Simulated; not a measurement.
Input file:

```
crystal:
  lattice:
    - [-6.3431330563, 6.3431330563, 2.580278158]
    - [6.3431330563, -6.3431330563, 2.580278158]
    - [6.3431330563, 6.3431330563, -2.580278158]
  atoms:
    - { symbol: Si, position: [0.2074563955, 0.3822103642, 0.5896667597] }
    - { symbol: Si, position: [0.3822103642, 0.7925436045, 0.1747539687] }
    - { symbol: Si, position: [0.6177896358, 0.2074563955, 0.8252460313] }
    - { symbol: Si, position: [0.7925436045, 0.3822103642, 0.1747539687] }
    - { symbol: Si, position: [0.2074563955, 0.6177896358, 0.8252460313] }
    - { symbol: Si, position: [0.7925436045, 0.6177896358, 0.4103332403] }
    - { symbol: Si, position: [0.3822103642, 0.2074563955, 0.5896667597] }
    - { symbol: Si, position: [0.6177896358, 0.7925436045, 0.4103332403] }
    - { symbol: O, position: [0.8873763792, 0.1126236208, 0.5] }
    - { symbol: O, position: [0.1126236208, 0.6126236208, 0.2252472416] }
    - { symbol: O, position: [0.3873763792, 0.8873763792, 0.7747527584] }
    - { symbol: O, position: [0.6126236208, 0.3873763792, 0.5] }
    - { symbol: O, position: [0.1126236208, 0.8873763792, 0.5] }
    - { symbol: O, position: [0.8873763792, 0.3873763792, 0.7747527584] }
    - { symbol: O, position: [0.6126236208, 0.1126236208, 0.2252472416] }
    - { symbol: O, position: [0.3873763792, 0.6126236208, 0.5] }
    - { symbol: O, position: [0.2490393928, 0.5, 0.7490393928] }
    - { symbol: O, position: [0.5, 0.7509606072, 0.2509606072] }
    - { symbol: O, position: [0.5, 0.2490393928, 0.7490393928] }
    - { symbol: O, position: [0.7509606072, 0.5, 0.2509606072] }
    - { symbol: O, position: [0.3069399637, 0.3069399637, 0.6138799274] }
    - { symbol: O, position: [0.3069399637, 0.6930600363, 0.0] }
    - { symbol: O, position: [0.6930600363, 0.3069399637, 0.0] }
    - { symbol: O, position: [0.6930600363, 0.6930600363, 0.3861200726] }
basis:
  ecutwfc: 420
kpoints:
  mp_grid: { grid: [6, 6, 6] }
hamiltonian:
  xc: lda
scf:
  occupations: { method: gaussian, width: 0.02 }
output:
  forces: true
  stress: true
  eigenvalues: true
  write_density: true
  write_potential: true
  elf: true
  volumetric_format: npy
relax:
  adjacent_minimum: "off"
  f_tol: 0.01
  max_steps: 30
  cell: { stress_tol: 0.1, fix: [volume] }
```

Run with:

```sh
dft run input.yaml --threads 4 --pin off --max-ram 10240MiB --backend cpu --events-out ev --progress --plain --runs-dir out
```

Below, planes, directions and counts refer to the conventional cell (a = 12.64 Å, b = 12.64 Å, c = 5.20 Å, α = 90.00°, β = 90.00°, γ = 90.00°).

The fields are those of the run's last geometry, not of the input's.

Space group I4/mmm; a structure from a database of computed crystals, not necessarily the ambient phase; changed on purpose from its base cell (volume × 0.94, shape and atoms relaxed); computed pressure about 2 GPa in this cell.

All numbers below come from DFT LDA, scalar-relativistic, plane waves, PAW.

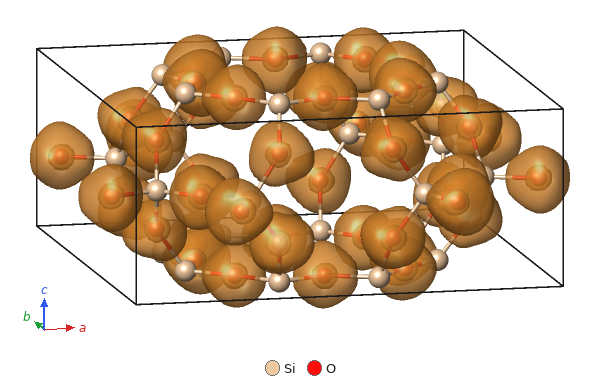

SiO2. Isosurface of the electron localisation function at 0.7 (orange), seen slightly off an axis. Core shells and regions of very low density are left out. Sticks mark near contacts.

In a PAW calculation such maps are meaningful between the atoms, not at the nuclei.

Identify the bonds, lone pairs and shells in this picture.

At this value the surface marks out 32 regions on O in which the atom's valence shell and bonds are merged, counted in one cell of 48 atoms. Any copies at cell faces, edges or corners count once. Along the contacts the grid gives the following. Si–O (1.59 Å): the ELF peaks at about 0.85 between the atoms, as expected for a short, strongly polar bond.

Metal or insulator at this level of theory?

It is gapped, with a Kohn–Sham gap of 5.5 eV at the computed k-points (the band edges may lie off the mesh, which would make the gap smaller).

The LDA fixed-volume relaxation behind this (24 atoms in its input) took 4 min of wall time on 4 threads of Intel Xeon at 2.7 GHz, with a peak memory of 1.6 GiB. The host was shared, so the time is rough. The program was a development build.
